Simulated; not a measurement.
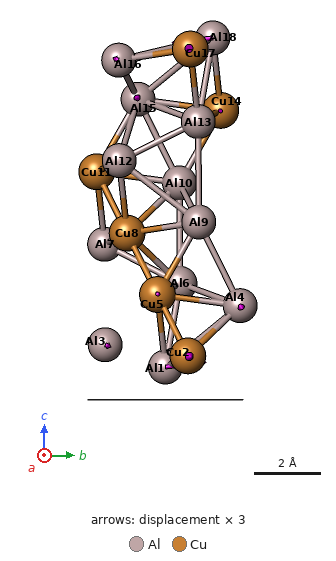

A relaxation of a slab of composition Al$_{2}$Cu (cut from the I4/mcm phase). The starting structure is drawn; purple arrows show the displacements, magnified 3 times.

The picture is a ball-and-stick view of the cell of the calculation, outlined in the plane, without the vacuum (origin shifted), seen along the a axis.

Case: (1 0 1) slab, atoms relaxed. The slab is the (1 0 1) face of Al2Cu.

Level of theory: DFT PBEsol, scalar-relativistic, plane waves, PAW. (plane-wave cutoff 420 eV; k-point mesh 7 × 7 × 1; occupations gaussian; smearing width 0.1 eV; no spin polarisation; dipole correction; atoms relaxed in a fixed cell; force threshold 0.02 eV/Å; at most 60 steps)

Question: Which element moves most?

Answer: Aluminium: up to 0.44 Å, against 0.11 Å for copper.

Question: Describe the change and its energy.

Answer: After 5 geometry steps the energy has fallen by 0.140 eV per cell of the calculation. Largest force component: 0.32 eV/Å at the start, 0.0061 eV/Å at the end. The largest moves relative to the structure's centre, 0.44 Å, are those of Al1 and Al18. Al1 goes within the plane. Largest moves by element: Al 0.44 Å, Cu 0.11 Å. The cell doesn't change. Some distances before and after: Al15–Al18 3.188 → 2.842 Å, Al16–Al18 3.188 → 2.881 Å, Al1–Cu2 2.557 → 2.456 Å, Cu14–Cu17 2.414 → 2.490 Å. Among the angles between lasting bonds that change: Cu2–Al1–Cu2 145.0° → 161.0°, Cu2–Al1–Al6 103.7° → 110.1°, Cu17–Al16–Cu17 145.0° → 148.9°.

Cost: the PBEsol relaxation behind this (18 atoms in its input) took 9.5 min of wall time on 2 threads of Intel Xeon Platinum 8259CL (Skylake/Cascade Lake), with a peak memory of 1.6 GiB. Launch command: `dft run input.yaml --threads 2 --pin off --max-ram 5120MiB --backend cpu --events-out ev --progress --plain --runs-dir out`. The host was shared, and the program was a development build.
